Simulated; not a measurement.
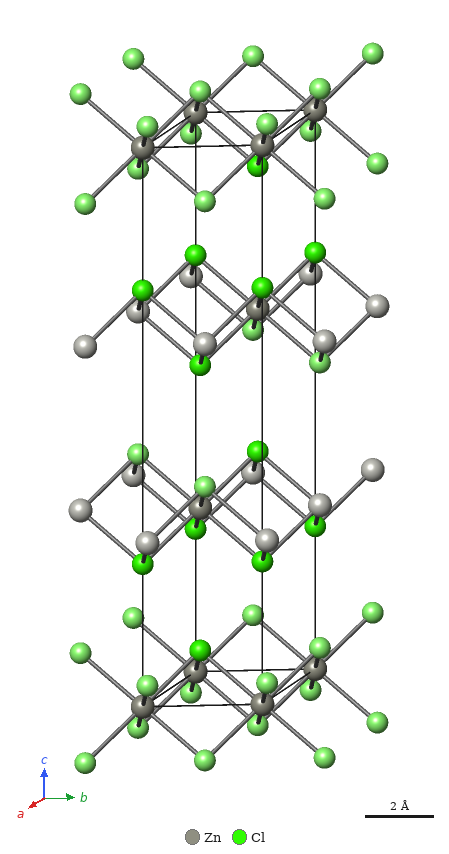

Structure drawing (ball-and-stick), viewed slightly off an axis. One conventional unit cell is framed, with atoms on its boundary repeated. Bonded atoms from the next cells complete the picture, in fainter colours.

Cell parameters: a = 3.56 Å, b = 3.56 Å, c = 17.55 Å, α = 90.00°, β = 90.00°, γ = 120.00°.

Connected in the drawing: Cl–Zn up to 2.91 Å (cut-off distances).

**Which compound is drawn?**

ZnCl₂. The cell holds 3 Zn, 6 Cl, counting shared atoms by their share.

**Give the space group.**

R-3m (No. 166), with Zn on 3a and Cl on 6c.

**Structure type?**

Cadmium chloride (CdCl₂) type.

**Describe the coordination of Zn.**

Each Zn has six Cl in an octahedral arrangement at about 2.5 Å.

**In how many dimensions do the bonds extend?**

The contacts within bonding distance build ZnCl2 layers parallel to (001).

Its origin is a structure based on an entry of the Crystallography Open Database. The final geometry of a relaxation with DFT PBE+D3(BJ), scalar-relativistic, plane waves, PAW is shown.

Timing: the PBE+D3(BJ) cell relaxation behind this (3 atoms in its input) took 5.4 s on 2 threads of Arm Neoverse V1, with a peak memory of 0.35 GiB. The command was `dft run input.yaml --threads 2 --pin off --max-ram 5120MiB --backend cpu --events-out ev --progress --plain --runs-dir out`. The host was shared with other jobs. The program was a development build.
